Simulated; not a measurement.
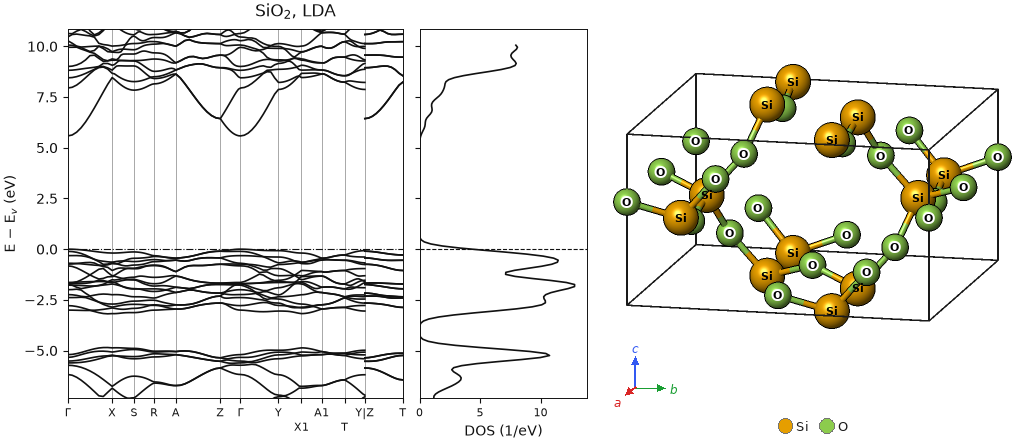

Band structure and density of states, beside the structure. Energies are counted from the top of the valence band. The DOS curve is built from the levels of the k mesh with Gaussians 0.55 eV wide, which also blur the band edges; ripples of that width can come from the mesh.

Calculation on SiO2, space group Ama2, 12 atoms in the primitive cell; a = 8.28 Å, b = 5.06 Å, c = 5.06 Å, α = 121.21°, β = 90.00°, γ = 90.00°.

Level of theory: LDA, built-in PAW, no spin polarisation, no spin-orbit coupling, 4×6×6 k mesh, 420 eV cutoff, Fermi-Dirac smearing of 0.05 eV.

Q: Read off the fundamental gap and say whether it is direct.

A: The bands leave a gap. The gap along this path is 5.58 eV and direct: both edges lie at Γ. At Y the top valence band lies only 0.07 eV lower.

Q: How much do the top valence band and the lowest conduction band disperse along the path?

A: The top valence band spans 0.4 eV and the lowest conduction band 3.1 eV.

Q: How many bands meet at the valence-band top?

A: The top valence level at Γ is a single band, not degenerate (spin aside). The next level lies only 0.11 eV lower.

Q: What are the direct gaps at A1, R and Y?

A: The direct gaps are 9.08 eV at A1, 8.47 eV at R and 7.95 eV at Y.

The PAW data sets were made with another functional. LDA, GGA and most meta-GGA functionals understate gaps. The usual form of SiO2 is α-quartz. In reduced coordinates of the cell that was run, X is (0, 0.329, 0.329), S is (0, 0, 0.5), R is (0.5, 0, 0.5), A is (0.5, 0.329, 0.329), Z is (0.5, 0, 0), Y is (0, −0.5, 0.5), X1 is (0, −0.329, 0.671), A1 is (0.5, −0.329, 0.671) and T is (0.5, −0.5, 0.5).

Timing: the LDA band structure behind this (12 atoms in its input) took 64 s of wall time on 4 threads of Arm Neoverse V1, with a peak memory of 0.95 GiB. Launch command: `dft run input.yaml --threads 4 --pin off --max-ram 11264MiB --backend cpu --events-out ev --progress --plain --runs-dir out`. The host was shared, and the program was a development build.
